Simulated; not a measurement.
# CsPbCl3 (Pm-3m): notebook

The runs below take CsPbCl3 through relaxation of cell and atoms, single point, with PBE+D3(BJ), revPBE, PBE.

Program: an electronic-structure code. These are calculated values, not measurements. Logs are shortened: lines on timing, memory, paths and dates and some standing lists are left out, and cuts for length are marked.

### 1 Starting point

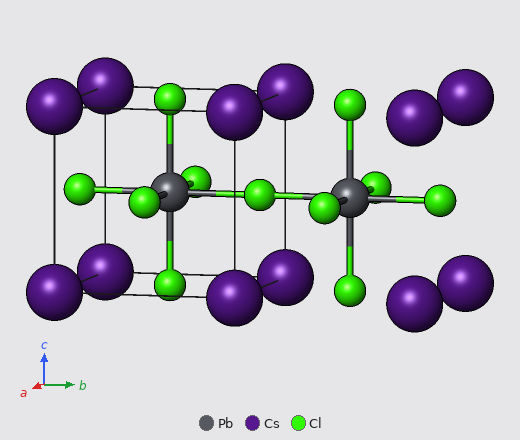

The structure, seen slightly off an axis (lead dark grey, caesium purple, chlorine green).

### 2 Relaxation of cell and atoms, PBE+D3(BJ)

File input.yaml:

```yaml
crystal:
  lattice:
    - [5.605, 0.0, 0.0]
    - [0.0, 5.605, 0.0]
    - [0.0, 0.0, 5.605]
  atoms:
    - { symbol: Pb, position: [0.5, 0.5, 0.5] }
    - { symbol: Cs, position: [0.0, 0.0, 0.0] }
    - { symbol: Cl, position: [0.5, 0.0, 0.5] }
    - { symbol: Cl, position: [0.0, 0.5, 0.5] }
    - { symbol: Cl, position: [0.5, 0.5, 0.0] }
hamiltonian:
  xc: pbe
  pseudopotentials: { kind: paw }
  dispersion: d3bj
kpoints:
  mp_grid: { grid: [5, 5, 5] }
scf:
  occupations: { method: fermi_dirac, width: 0.05 }
output:
  forces: true
  stress: true
relax:
  f_tol: 0.01
  max_steps: 40
  cell: { stress_tol: 0.05 }
```

Potentials or basis: built-in PAW.

Started as:

```bash
$ dft run input.yaml --threads 2 --pin off --max-ram 5120MiB --backend cpu --events-out ev --progress --plain --runs-dir out
```

Output:

```text
Warning: RAYON_NUM_THREADS=2 ignored (pool sized by the plan → 2); use --threads N
Engine: dft, aarch64-unknown-linux-gnu
Pseudopotentials: kind: paw
Pseudopotential: Pb, paw, valence charge 14, recommended cutoff 420 eV (normal), Pb.paw
Pseudopotential: Cs, paw, valence charge 9, recommended cutoff 420 eV (normal), Cs.paw
Pseudopotential: Cl, paw, valence charge 7, recommended cutoff 420 eV (normal), Cl.paw
Functional definition: PBE
  parameter kappa = 0.804
  parameter beta = 0.06672455060314922
  exchange = pbe_x(kappa = kappa, mu = beta*pi^2/3)
  correlation = pbe_c(beta = beta)
Crystal: 5 atoms, lattice volume = 176.087 Å³
Basis set: ecut = 420 eV, 3407 PW (Γ), exchange–correlation on 80×80×80 points (8 copies of the dense FFT grid, shifted against one another)
Bands: 27, of which v1, the nominal top of the filled ones, is band 22 counted from 1 (21 counted from 0)
Symmetry: 48 space group operations
Space group: Pm-3m (ITA 221), of the structure as read, at distance tolerance 5.6e-5 Å
k-points: 10 of 125
Non-local potential: Pb, projectors of the file, l = 0: 2, l = 1: 2, l = 2: 2, l = 3: 2
Non-local potential: Cs, projectors of the file, l = 0: 3, l = 1: 2, l = 2: 2, l = 3: 2
Non-local potential: Cl, projectors of the file, l = 0: 2, l = 1: 2, l = 2: 2
PAW form: soft (Blöchl's): semilocal exchange-correlation on the pseudo side does not see the compensation charge
PAW one-centre angular grid: Pb, 590 points (default); XC on 64 Gauss nodes
PAW one-centre angular grid: Cs, 194 points (default); XC on 64 Gauss nodes
PAW one-centre angular grid: Cl, 110 points (default); XC on 64 Gauss nodes
Initial density: superposition of atomic densities (neutral atoms: chi_scale 0, normalization atom), corrected by the library's trained network
Initial wavefunctions: pseudopotential atomic-orbital guess
Functional: x = pbe(κ = 0.804, μ = 0.2195149727645171), c = pbe(β = 0.06672455060314922)
SCF iter   1: F=—  HF=-20824.286690 eV  |F-HF|=—  |Δ(HF+E_count)|=         —  Δρ=5.03e-4  dr2=2.22e-4  ethr=1.77e-3  ⟨swp⟩=7.4  Hψ=1402  notcnv=0
preconditioner: auto → Resta (q_TF=auto, 2.165 Å⁻¹)  ε∞=2.9  [insulator: Δε(μ)=2.957 eV  Ē_g=13.256 eV  σ=0.050 eV  W_gap=1.00  n_scr=26 (ndim 8)  ℏωp=18.1 eV  f_vac=0.062  D(μ)=0.00/eV (n_scr^D=0)  ε∞_Penn≈2.9]
SCF iter   2: F=—  HF=-20824.285937 eV  |F-HF|=—  |Δ(HF+E_count)|=   7.53e-4  Δρ=2.23e-4  dr2=5.74e-5  ethr=5.04e-7  ⟨swp⟩=3.0  Hψ=694  notcnv=0  defer=2
SCF iter   3: F=—  HF=-20824.285962 eV  |F-HF|=—  |Δ(HF+E_count)|=   2.52e-5  Δρ=1.06e-4  dr2=9.93e-6  ethr=1.30e-7  ⟨swp⟩=2.0  Hψ=458  notcnv=0  defer=2
SCF iter   4: F=—  HF=-20824.285986 eV  |F-HF|=—  |Δ(HF+E_count)|=   2.46e-5  Δρ=4.14e-5  dr2=1.90e-6  ethr=2.26e-8  ⟨swp⟩=2.0  Hψ=470  notcnv=0  defer=2
SCF iter   5: F=—  HF=-20824.285991 eV  |F-HF|=—  |Δ(HF+E_count)|=   4.30e-6  Δρ=1.52e-5  dr2=3.55e-7  ethr=4.32e-9  ⟨swp⟩=2.4  Hψ=444  notcnv=0  defer=2
SCF iter   6: F=-20824.285991 eV  HF=-20824.285991 eV  |F-HF|=3.47e-8  |Δ(HF+E_count)|=   1.49e-7  Δρ=5.64e-6  dr2=5.98e-8  ethr=2.27e-10  ⟨swp⟩=4.4  Hψ=980  notcnv=0
SCF 1 converged in 6 iterations: F = -20824.285991 eV  dr2 = 5.98e-8
relax step   1: F+E_penalty+E_count = -20824.28599076 eV  Δ(F+E_penalty+E_count) = +0.000e0 eV  max|allowed force component| = 2.618e-29 eV/Å  Δτ_max = 0.0000 Å  P = +0.844 GPa  Ω = 176.087 Å³  (6 SCF iters, dr2 threshold 1.00e-7 eV, accepted)
Crystal: 5 atoms, lattice volume = 179.904 Å³
Basis set: ecut = 420 eV, 3431 PW (Γ), exchange–correlation on 80×80×80 points (8 copies of the dense FFT grid, shifted against one another)
Initial density: handed on by an earlier stage of this run
Initial wavefunctions: those handed on with the density
iter 1 solved again at ethr=2.75e-6 eV; its pass at ethr=3.10e-3 eV (dr2=1.21e-3 eV) is discarded
SCF iter   1: F=—  HF=-20824.299493 eV  |F-HF|=—  |Δ(HF+E_count)|=         —  Δρ=4.91e-4  dr2=1.14e-3  ethr=2.75e-6  ⟨swp⟩=2.3  Hψ=1848  notcnv=0
preconditioner: auto → Resta (q_TF=auto, 2.158 Å⁻¹)  ε∞=2.9  [insulator: Δε(μ)=3.010 eV  Ē_g=13.189 eV  σ=0.050 eV  W_gap=1.00  n_scr=26 (ndim 8)  ℏωp=17.9 eV  f_vac=0.064  D(μ)=0.00/eV (n_scr^D=0)  ε∞_Penn≈2.9]
SCF iter   2: F=—  HF=-20824.299164 eV  |F-HF|=—  |Δ(HF+E_count)|=   3.28e-4  Δρ=2.61e-4  dr2=2.70e-4  ethr=2.58e-6  ⟨swp⟩=2.6  Hψ=397  notcnv=0
SCF iter   3: F=—  HF=-20824.299072 eV  |F-HF|=—  |Δ(HF+E_count)|=   9.22e-5  Δρ=8.89e-5  dr2=3.17e-5  ethr=6.14e-7  ⟨swp⟩=2.7  Hψ=400  notcnv=0
SCF iter   4: F=—  HF=-20824.299073 eV  |F-HF|=—  |Δ(HF+E_count)|=   5.78e-7  Δρ=1.98e-5  dr2=9.79e-7  ethr=7.20e-8  ⟨swp⟩=2.1  Hψ=392  notcnv=0
SCF iter   5: F=-20824.299073 eV  HF=-20824.299073 eV  |F-HF|=9.92e-9  |Δ(HF+E_count)|=   7.84e-7  Δρ=3.13e-6  dr2=1.72e-8  ethr=1.14e-9  ⟨swp⟩=4.9  Hψ=981  notcnv=0
SCF 2 converged in 5 iterations: F = -20824.299073 eV  dr2 = 1.72e-8
relax step   2: F+E_penalty+E_count = -20824.29907340 eV  Δ(F+E_penalty+E_count) = -1.308e-2 eV  max|allowed force component| = 6.350e-30 eV/Å  Δτ_max = 0.0000 Å  P = +0.276 GPa  Ω = 179.904 Å³  energy of the carried Pulay correction = -1.306e-4 eV  (5 SCF iters, dr2 threshold 5.00e-7 eV, accepted)
Crystal: 5 atoms, lattice volume = 181.814 Å³
Basis set: ecut = 420 eV, 3575 PW (Γ), exchange–correlation on 80×80×80 points (8 copies of the dense FFT grid, shifted against one another)
iter 1 solved again at ethr=1.65e-6 eV; its pass at ethr=3.10e-3 eV (dr2=7.24e-4 eV) is discarded
SCF iter   1: F=—  HF=-20824.300844 eV  |F-HF|=—  |Δ(HF+E_count)|=         —  Δρ=2.44e-4  dr2=2.81e-4  ethr=1.65e-6  ⟨swp⟩=2.9  Hψ=1552  notcnv=0
preconditioner: auto → Resta (q_TF=auto, 2.154 Å⁻¹)  ε∞=2.8  [insulator: Δε(μ)=3.028 eV  Ē_g=13.155 eV  σ=0.050 eV  W_gap=1.00  n_scr=26 (ndim 8)  ℏωp=17.8 eV  f_vac=0.064  D(μ)=0.00/eV (n_scr^D=0)  ε∞_Penn≈2.8]
SCF iter   2: F=—  HF=-20824.300763 eV  |F-HF|=—  |Δ(HF+E_count)|=   8.05e-5  Δρ=1.27e-4  dr2=6.54e-5  ethr=6.39e-7  ⟨swp⟩=2.4  Hψ=457  notcnv=0
SCF iter   3: F=—  HF=-20824.300727 eV  |F-HF|=—  |Δ(HF+E_count)|=   3.62e-5  Δρ=4.51e-5  dr2=8.49e-6  ethr=1.49e-7  ⟨swp⟩=2.3  Hψ=358  notcnv=0
SCF iter   4: F=—  HF=-20824.300727 eV  |F-HF|=—  |Δ(HF+E_count)|=   1.24e-7  Δρ=1.08e-5  dr2=3.13e-7  ethr=1.93e-8  ⟨swp⟩=2.2  Hψ=419  notcnv=0
SCF iter   5: F=-20824.300727 eV  HF=-20824.300727 eV  |F-HF|=4.96e-9  |Δ(HF+E_count)|=   1.89e-7  Δρ=1.19e-6  dr2=2.55e-9  ethr=4.32e-10  ⟨swp⟩=4.9  Hψ=981  notcnv=0
SCF 3 converged in 5 iterations: F = -20824.300727 eV  dr2 = 2.55e-9
relax step   3: F+E_penalty+E_count = -20824.30072722 eV  Δ(F+E_penalty+E_count) = -1.654e-3 eV  max|allowed force component| = 5.496e-30 eV/Å  Δτ_max = 0.0000 Å  P = +0.015 GPa  Ω = 181.814 Å³  energy of the carried Pulay correction = -1.948e-4 eV  (5 SCF iters, dr2 threshold 1.90e-7 eV, accepted)
Initial wavefunctions: pseudopotential atomic-orbital guess (no wavefunctions were taken with the density)
iter 1 solved again at ethr=2.08e-7 eV; its pass at ethr=3.10e-3 eV (dr2=9.17e-5 eV) is discarded
SCF iter   1: F=—  HF=-20824.300910 eV  |F-HF|=—  |Δ(HF+E_count)|=         —  Δρ=2.66e-5  dr2=1.91e-7  ethr=2.08e-7  ⟨swp⟩=3.1  Hψ=2136  notcnv=0
preconditioner: auto → Resta (q_TF=auto, 2.154 Å⁻¹)  ε∞=2.8  [insulator: Δε(μ)=3.024 eV  Ē_g=13.153 eV  σ=0.050 eV  W_gap=1.00  n_scr=26 (ndim 8)  ℏωp=17.8 eV  f_vac=0.064  D(μ)=0.00/eV (n_scr^D=0)  ε∞_Penn≈2.8]
SCF iter   2: F=—  HF=-20824.300916 eV  |F-HF|=—  |Δ(HF+E_count)|=   6.11e-6  Δρ=1.33e-5  dr2=3.90e-8  ethr=4.33e-10  ⟨swp⟩=2.6  Hψ=508  notcnv=0
SCF iter   3: F=—  HF=-20824.300922 eV  |F-HF|=—  |Δ(HF+E_count)|=   5.42e-6  Δρ=2.06e-6  dr2=1.24e-9  ethr=8.87e-11  ⟨swp⟩=2.0  Hψ=473  notcnv=0
SCF iter   4: F=-20824.300922 eV  HF=-20824.300922 eV  |F-HF|=9.82e-11  |Δ(HF+E_count)|=   1.10e-7  Δρ=1.85e-7  dr2=4.27e-11  ethr=1.00e-12  ⟨swp⟩=3.7  Hψ=1265  notcnv=0
SCF 4 converged in 4 iterations: F = -20824.300922 eV  dr2 = 4.27e-11
relax step   4: F+E_penalty+E_count = -20824.30092193 eV  Δ(F+E_penalty+E_count) = -1.947e-4 eV  max|allowed force component| = 9.479e-30 eV/Å  Δτ_max = 0.0000 Å  P = +0.016 GPa  Ω = 181.814 Å³  stress off target by 1.56e-2 GPa  SCF on the basis re-selected at this cell (its energy is not comparable with the rows above)  (4 SCF iters)
basis re-selected at this cell: Δ(F+E_penalty+E_count) = -1.947e-4 eV, ΔP = +0.000 GPa vs the last step (what re-selecting the basis moved, of the pressure what is left beyond the Pulay correction that the steps carried, after the strain that the cell walked since its last selection, with what the two solves' SCF thresholds leave and, on support functions, any second-order correction that the steps lacked; it is no measure of the basis error at this ecutwfc). This SCF's stress stands 1.56e-2 GPa from its target on what of the cell is left free (relax.cell.stress_tol is 5.00e-2 GPa) and its largest allowed force component is 9.48e-30 eV/Å (relax.f_tol is 1.00e-2 eV/Å): within both
SCF converged after 4 iterations
Free energy (F): -20824.300922 eV
Harris-Foulkes:  -20824.300922 eV  (|F-HF|=9.82e-11)
Internal energy: -20824.300922 eV  (E = F + TS)
E sigma→0 (E₀):  -20824.300922 eV
Fermi energy:    4.579847 eV
--- Per-component energies (eV) ---
  E_band       = -246.047694
  E_kinetic    = 912.075431
  E_local      = -2705.701306  (includes V_loc(G=0)·N_el)
  E_nonlocal   = 465.648265
  E_hartree    = 1024.201682
  E_xc         = -717.894513
  E_vxc        = -626.334443  (∫ρ·V_xc dr)
  E_paw        = -17446.718151  (= ΣΔE_a)
  E_vpaw       = -340.139441  (= ΣTr[D̂ρ^β])
  E_aug_tail   = 0.000320  (compensation charges beyond the density's cutoff)
  E_ewald      = -2354.941225
  E_disp       = -0.971426  (pairwise vdW)
  E_smearing   = -0.000000  (= −TS)
  E_closure    = 0.000000  (closes the sum)
  Σ components = -20824.300922   (vs F -20824.300922, Δ=0.00e0)
--- Forces (eV/Å), atoms counted from 1 ---
  atom   1  Pb     0.00000000    -0.00000000     0.00000000
  atom   2  Cs     0.00000000    -0.00000000    -0.00000000
  atom   3  Cl     0.00000000     0.00000000     0.00000000
  atom   4  Cl     0.00000000    -0.00000000     0.00000000
  atom   5  Cl     0.00000000     0.00000000    -0.00000000
  max |Σ_I F_I| component: 1.20e-29 eV/Å
--- Stress (GPa, compression-positive) ---
        0.015606      -0.000000      -0.000000
       -0.000000       0.015606      -0.000000
       -0.000000      -0.000000       0.015606
  P = ⅓ Tr σ = 0.0156 GPa (0.156 kbar)
--- Relaxed structure (3 steps of the walk, 3 accepted, 1 SCFs on fresh bases) ---
  F+E_penalty+E_count = -20824.30092193 eV   max|allowed force component| = 9.479e-30 eV/Å   (the final SCF, on the basis selected at the relaxed cell)
  cell:  # Å, volume = 181.8137 Å³
    - [5.665116800555422, -6.419766481290786e-35, 2.5679065925163143e-34]
    - [-6.419766481290786e-35, 5.665116800555422, -6.419766481290786e-35]
    - [5.135813185032629e-34, 0.0, 5.665116800555422]
  atoms:
    - { symbol: Pb, position: [0.5, 0.5, 0.5] }
    - { symbol: Cs, position: [3.221336883024859e-36, -1.172208699049542e-36, 3.579263203316394e-37] }
    - { symbol: Cl, position: [0.5, 1.1990531730950268e-36, 0.5] }
    - { symbol: Cl, position: [-7.516452726715969e-36, 0.5, 0.5] }
    - { symbol: Cl, position: [0.5, 0.5, -3.579263203274668e-37] }
```

Wall time 4.7 s (2 threads of Arm Neoverse V2, shared host); peak memory 0.45 GiB.

Results:

| Item | Value |
| --- | --- |
| Free energy | -20824.3009 eV |
| Relaxed volume | 36.36 Å³/atom |
| Relaxed cell | a = 5.665 Å, b = 5.665 Å, c = 5.665 Å, α = 90.00°, β = 90.00°, γ = 90.00° |
| Space group after relaxing | Pm-3m (No. 221) |
| Energy gained by relaxing | 3.0 meV/atom |
| Ionic steps | 4 |
| Pressure after relaxing | 0.0 GPa |
| Band gap on the k mesh | 3.02 eV |

The path:
```csv
step,energy change (eV),largest force (eV/Å),volume (Å³)
1,0.0000,0.0000,176.09
2,-0.0131,0.0000,179.90
3,-0.0147,0.0000,181.81
4,-0.0149,0.0000,181.81
```

Final structure:
```cif
data_structure
_symmetry_space_group_name_H-M 'P 1'
_symmetry_Int_Tables_number 1
_cell_length_a 5.6651
_cell_length_b 5.6651
_cell_length_c 5.6651
_cell_angle_alpha 90.000
_cell_angle_beta 90.000
_cell_angle_gamma 90.000
_cell_volume 181.81
loop_
_atom_site_label
_atom_site_type_symbol
_atom_site_fract_x
_atom_site_fract_y
_atom_site_fract_z
_atom_site_occupancy
Pb1 Pb 0.50000 0.50000 0.50000 1
Cs1 Cs 0.00000 0.00000 0.00000 1
Cl1 Cl 0.50000 0.00000 0.50000 1
Cl2 Cl 0.00000 0.50000 0.50000 1
Cl3 Cl 0.50000 0.50000 0.00000 1
```

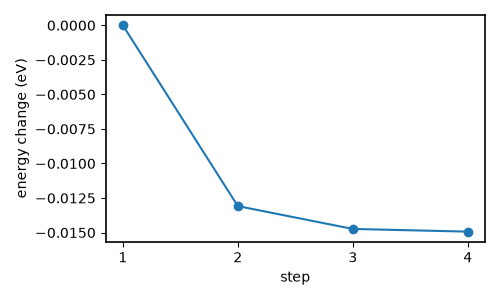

Energy along the run.

Caveat: odd divisions of the mesh miss points on the zone boundary, where band edges often lie, so the gap on the mesh can be too wide; the plane-wave basis is chosen anew once the cell has moved, so the energies of steps on either side of that aren't comparable; spin-orbit coupling is left out, which moves the levels of the heavy elements. A k mesh can miss the band edges.

[end of part 1 of 2]
